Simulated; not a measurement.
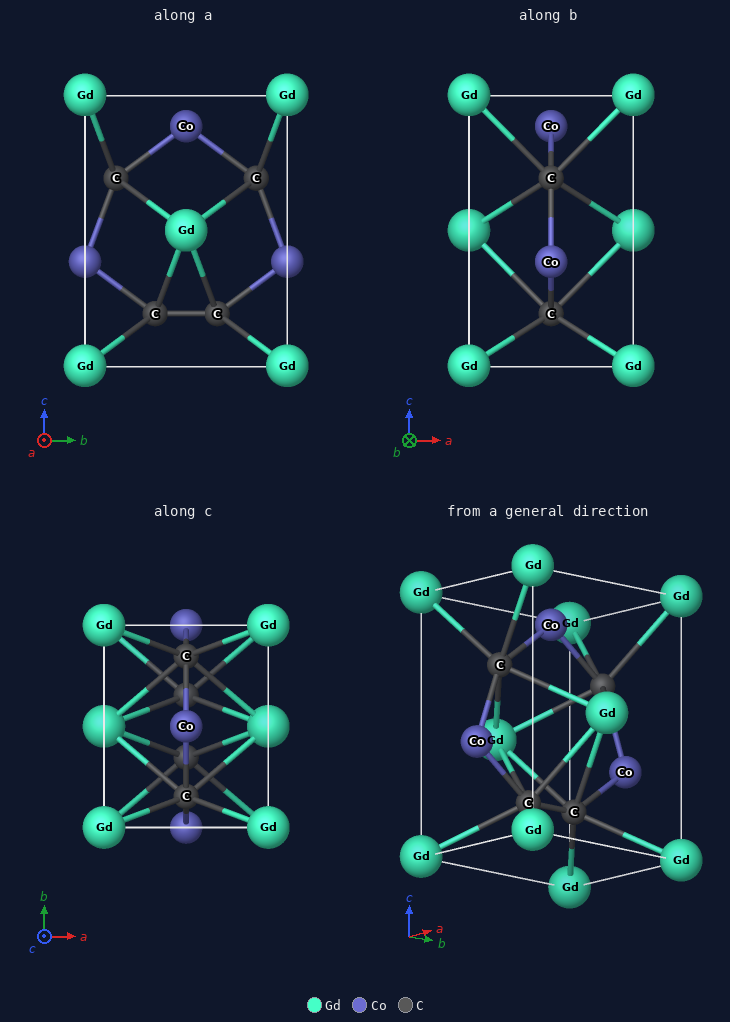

The figure gives a ball-and-stick picture of the atoms, viewed along the a axis, along the b axis, along the c axis and from a general direction. Atoms at the boundary of the conventional unit cell (the box) are drawn once for each face, edge or corner they touch.

Cell: a = 3.643 Å, b = 4.484 Å, c = 6.004 Å, α = 90.00°, β = 90.00°, γ = 90.00°.

### What composition does the cell have?

GdCoC2. The cell holds 2 Gd, 2 Co, 4 C, counting shared atoms by their share.

### Lattice type?

Base-centred orthorhombic.

### State the space group and its number.

Amm2 (No. 38), with Gd on 2a, Co on 2b and C on 4e.

### Does the bonding give isolated units, chains, sheets or a framework?

The bonds build a three-dimensional framework.

The model was built from a structure listed in the Materials Project. Earlier steps of the study may have refined or changed the cell and positions. It was the input of a calculation with the program.

Timing: the run behind this (4 atoms in its input) needed 2.2 min of wall time on 2 threads of Arm Neoverse V2, with a peak memory of 0.87 GiB. The host was shared with other jobs. The program was a development build.
